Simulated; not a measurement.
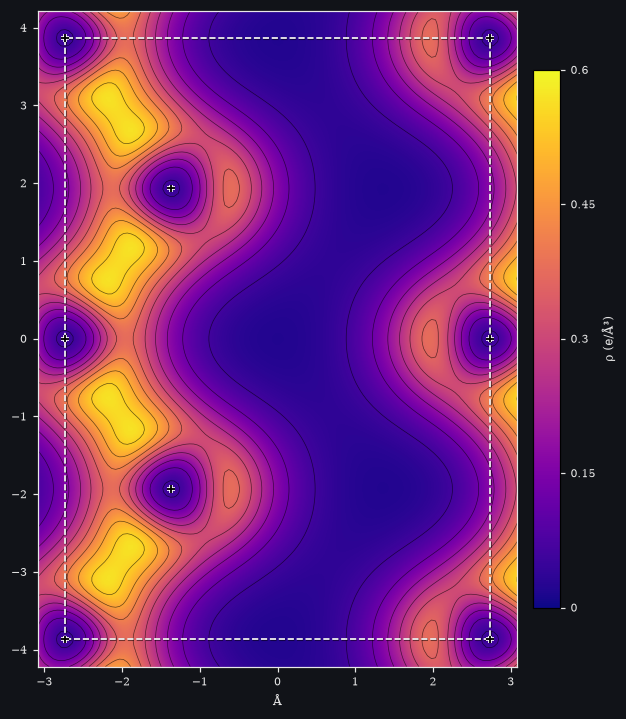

The valence charge density (pseudo) on a plane through atoms (crosses mark nuclei in the plane).

Computed with DFT PBE, scalar-relativistic, plane waves, PAW.

Candidates:
A. Si, a = 5.47 Å, b = 5.47 Å, c = 5.47 Å, α = 90.00°, β = 90.00°, γ = 90.00°. Space group Fd-3m; a cell that goes back to a database of computed crystals (as listed there, or changed since), not necessarily the ambient phase.
B. Cs, a = 6.16 Å, b = 6.16 Å, c = 6.16 Å, α = 90.00°, β = 90.00°, γ = 90.00°. Space group Im-3m; a cell that goes back to a database of computed crystals (as listed there, or changed since), not necessarily the ambient phase; computed without spin polarisation.

**Which candidate gave the map?**

Candidate A: Si on the (101) plane of the conventional cell, which holds Si. Si–Si (2.37 Å): ρ at the midpoint is about 0.56 e/Å³.

Timing: of two timed runs behind this (PBE cell relaxation), the shorter took 2.1 s of wall time and the longer 3.3 s, on 4 to 8 threads of Arm Neoverse N1 or Intel Xeon at 2.7 GHz. The hosts were shared with other jobs. The program was a development build.
